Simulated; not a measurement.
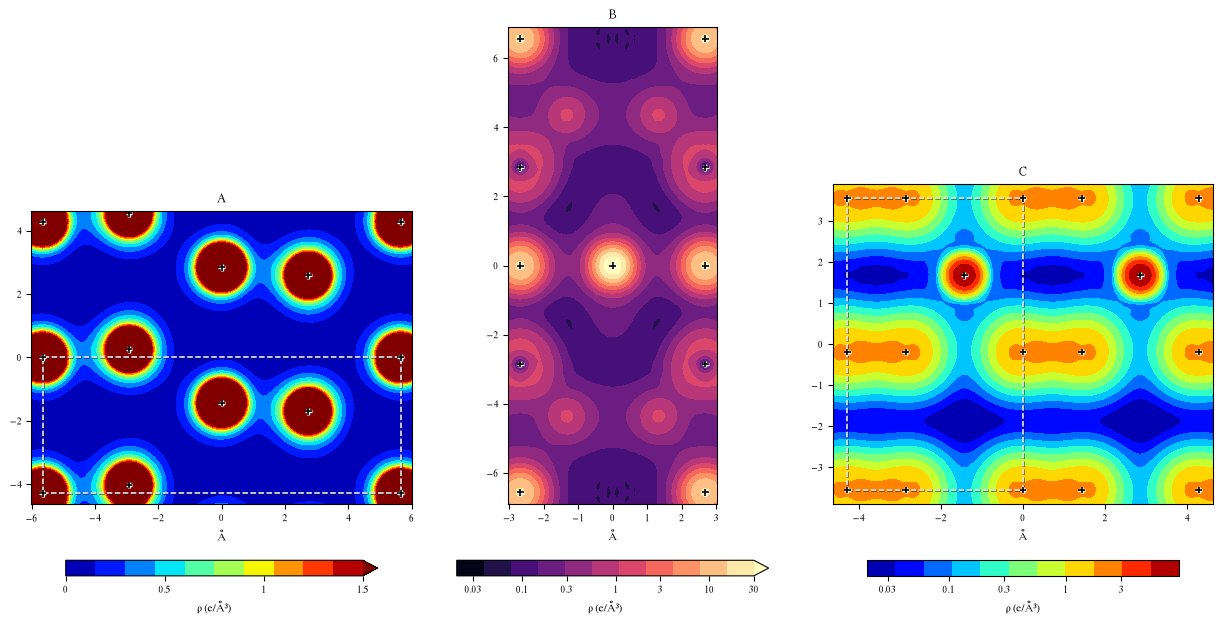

The valence electron density of 3 systems, each on a plane through atoms (crosses mark nuclei in the plane).

Method: DFT PBEsol, scalar-relativistic, plane waves, PAW.

System 1: LiC₁₂, the (100) plane of the conventional cell. Space group P6/mmm; a generated structure, not necessarily the stable one; computed without spin polarisation.

```
C Li
1.0
     4.28317    0.00000    0.00000
    -2.14158    3.70933    0.00000
     0.00000    0.00000    7.10577
C Li
12 1
Cartesian
  1.4274 0.0000 1.8714
  -0.7137 1.2361 1.8714
  1.4279 2.4732 1.8714
  2.8558 0.0000 1.8714
  -1.4279 2.4732 1.8714
  0.7137 1.2361 1.8714
  1.4274 0.0000 5.2343
  -0.7137 1.2361 5.2343
  1.4279 2.4732 5.2343
  2.8558 0.0000 5.2343
  -1.4279 2.4732 5.2343
  0.7137 1.2361 5.2343
  0.0000 0.0000 0.0000
```

System 2: SnSe, the (010) plane of the conventional cell. Space group Pnma; a generated structure, not necessarily the stable one.

```cif
data_structure
_symmetry_space_group_name_H-M 'P 1'
_symmetry_Int_Tables_number 1
_cell_length_a 11.3097
_cell_length_b 4.1322
_cell_length_c 4.2882
_cell_angle_alpha 90.000
_cell_angle_beta 90.000
_cell_angle_gamma 90.000
_cell_volume 200.40
loop_
_atom_site_label
_atom_site_type_symbol
_atom_site_fract_x
_atom_site_fract_y
_atom_site_fract_z
_atom_site_occupancy
Sn1 Sn 0.11719 0.25000 0.91746 1
Sn2 Sn 0.88281 0.75000 0.08254 1
Sn3 Sn 0.38281 0.75000 0.41746 1
Sn4 Sn 0.61719 0.25000 0.58254 1
Se1 Se 0.85844 0.25000 0.52125 1
Se2 Se 0.14156 0.75000 0.47875 1
Se3 Se 0.64156 0.75000 0.02125 1
Se4 Se 0.35844 0.25000 0.97875 1
```

System 3: Co₃Sn₂S₂, the (100) plane of the conventional cell. Space group R-3m; not relaxed (largest force 0.8 eV/Å); computed pressure about −5 GPa in this cell; the program warned that a starting moment wasn't kept; spin-polarised.

```cif
data_structure
_symmetry_space_group_name_H-M 'P 1'
_symmetry_Int_Tables_number 1
_cell_length_a 5.3574
_cell_length_b 5.3574
_cell_length_c 13.1274
_cell_angle_alpha 90.000
_cell_angle_beta 90.000
_cell_angle_gamma 120.000
_cell_volume 326.30
loop_
_atom_site_label
_atom_site_type_symbol
_atom_site_fract_x
_atom_site_fract_y
_atom_site_fract_z
_atom_site_occupancy
Co1 Co 0.83333 0.66667 0.16667 1
Co2 Co 0.50000 0.00000 0.50000 1
Co3 Co 0.16667 0.33333 0.83333 1
Co4 Co 0.33333 0.16667 0.16667 1
Co5 Co 0.00000 0.50000 0.50000 1
Co6 Co 0.66667 0.83333 0.83333 1
Co7 Co 0.83333 0.16667 0.16667 1
Co8 Co 0.50000 0.50000 0.50000 1
Co9 Co 0.16667 0.83333 0.83333 1
Sn1 Sn 0.33333 0.66667 0.16667 1
Sn2 Sn 0.00000 0.00000 0.50000 1
Sn3 Sn 0.66667 0.33333 0.83333 1
Sn4 Sn 0.00000 0.00000 0.00000 1
Sn5 Sn 0.66667 0.33333 0.33333 1
Sn6 Sn 0.33333 0.66667 0.66667 1
S1 S 0.00000 0.00000 0.28300 1
S2 S 0.66667 0.33333 0.61633 1
S3 S 0.33333 0.66667 0.94967 1
S4 S 0.66667 0.33333 0.05033 1
S5 S 0.33333 0.66667 0.38367 1
S6 S 0.00000 0.00000 0.71700 1
```

Question: Which map belongs to which system?

Answer: Panel A is system 2, SnSe: the plane holds Sn and Se. Sn–Se (2.74 Å): ρ is about 0.36 e/Å³ halfway. Panel B is system 3, Co₃Sn₂S₂: the plane holds Co, Sn and S. Sn–S (2.85 Å): ρ at the midpoint is about 0.25 e/Å³. Panel C is system 1, LiC₁₂: the plane holds C and Li. C–C (1.43 Å): the density is about 2 e/Å³ at the midpoint.

Wall times: PBEsol single point (7 atoms), 2.8 min on 2 threads; PBEsol cell relaxation (2 runs, 8 to 13 atoms), 2.9 to 11 min each on 2 to 3 threads. They ran on various Arm Neoverse and Intel Xeon processors. Launch command of the longest: `dft run input.yaml --threads 3 --pin off --max-ram 8192MiB --backend cpu --events-out ev --progress --plain --runs-dir out`. Each time covers all that its run computed. The hosts were shared, and the program was a development build.
